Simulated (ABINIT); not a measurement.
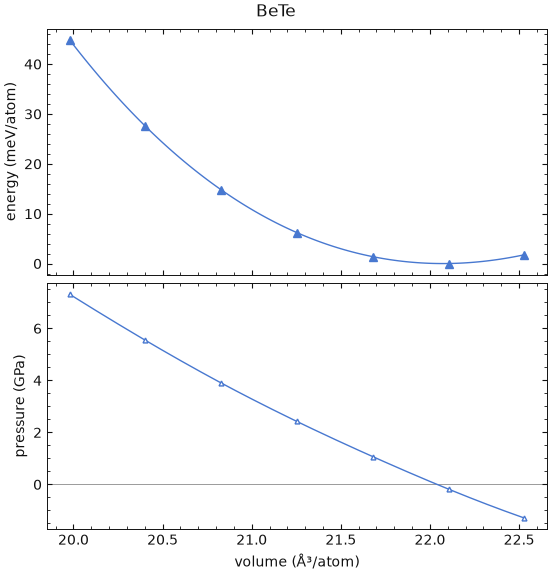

Plotted: energy and pressure against volume for BeTe, space group F-43m (No. 216).

Cell as given: a = 3.917 Å, b = 3.917 Å, c = 3.917 Å, α = 60.00°, β = 60.00°, γ = 60.00°; 2 atoms.

Calculation (ABINIT 10.8.3): plane-wave DFT, no spin polarisation; energies at scaled volumes of the given cell, shape and fractions fixed, counted from the fit's minimum, third-order Birch-Murnaghan fit. Level: PBEsol.

- k mesh: 8×8×8
- occupations: Fermi–Dirac
- smearing width: 0.05 eV
- potentials: JTH PAW PBE v2.0
- wave cutoff: 625.9 eV
- program settings: ecut fine grid 1224.51 eV

Give the values behind the plot as a table.

| volume (Å³/atom) | energy (meV/atom) | pressure (GPa) |
| --- | --- | --- |
| 19.98 | 44.86 | 7.31 |
| 20.40 | 27.51 | 5.54 |
| 20.83 | 14.80 | 3.90 |
| 21.25 | 6.21 | 2.42 |
| 21.68 | 1.38 | 1.07 |
| 22.10 | 0.00 | −0.18 |
| 22.53 | 1.77 | −1.29 |

Limits of the calculation: pressures at fixed basis lie under the slope of the energies.

Time and hardware: the PBEsol equation of state behind this (2 atoms in its input) needed 93 s of wall time on one thread of Arm Neoverse V1. The command was `abinit run.abi > log 2>&1`. The host was shared with other jobs.
